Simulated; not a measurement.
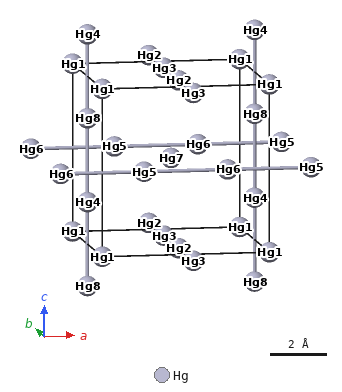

Starting structure of solid Hg (built on the database structure type). Style: ball-and-stick. Shown: the cell of the calculation, slightly off an axis.

The calculation used DFT, PBE-D3(BJ), plane waves, PAW.

Input
```yaml
crystal:
  lattice:
    - [6.13615816, 0.0, 0.0]
    - [0.0, 6.13615816, 0.0]
    - [0.0, 0.0, 6.13615816]
  atoms:
    - { symbol: Hg, position: [0.0, 0.0, 0.0] }
    - { symbol: Hg, position: [0.5, 0.25, 0.0] }
    - { symbol: Hg, position: [0.5, 0.75, 0.0] }
    - { symbol: Hg, position: [0.0, 0.5, 0.25] }
    - { symbol: Hg, position: [0.25, 0.0, 0.5] }
    - { symbol: Hg, position: [0.75, 0.0, 0.5] }
    - { symbol: Hg, position: [0.5, 0.5, 0.5] }
    - { symbol: Hg, position: [0.0, 0.5, 0.75] }
kpoints:
  mp_grid: { grid: [4, 4, 4] }
hamiltonian:
  xc: pbe
  dispersion: d3bj
scf:
  occupations: { method: fermi_dirac, width: 0.02 }
relax:
  f_tol: 0.005
  cell: {}
```

Launched with:
```bash
dft run input.yaml --threads 4 --pin off --max-ram 5529MiB --backend cpu --events-out ev --progress --plain --runs-dir out
```

Where does the relaxation end?

No atom moves by more than 0.005 Å relative to the cell. Cell: a = b = c 6.136 → 5.893 Å (−4.0 %). Volume −11.4 %. Some distances before and after: Hg2–Hg3 3.068 → 2.946 Å. The space group stays Pm-3n (No. 223). After 3 accepted moves (5 points after the start) the energy has fallen by 0.116 eV per cell of the calculation. All forces vanish by symmetry, so only the cell relaxes. The pressure goes from −1.04 to 0.00 GPa. The line search rejected the trial step at point 3 of the run, counted from 0. The SCF was repeated once at an unchanged geometry on a basis and grid sized afresh for the cell, which shifted the energy by 8.4 meV per cell of the calculation at most. The run took 18 s on 4 threads of Arm Neoverse V1, with other jobs on the host, peak memory 0.78 GiB.

After the run, drawn alike:

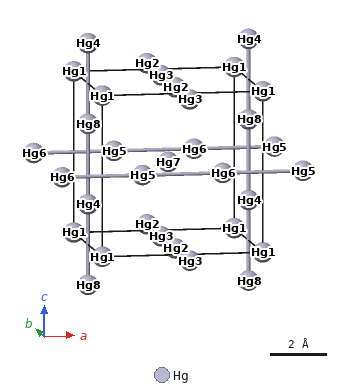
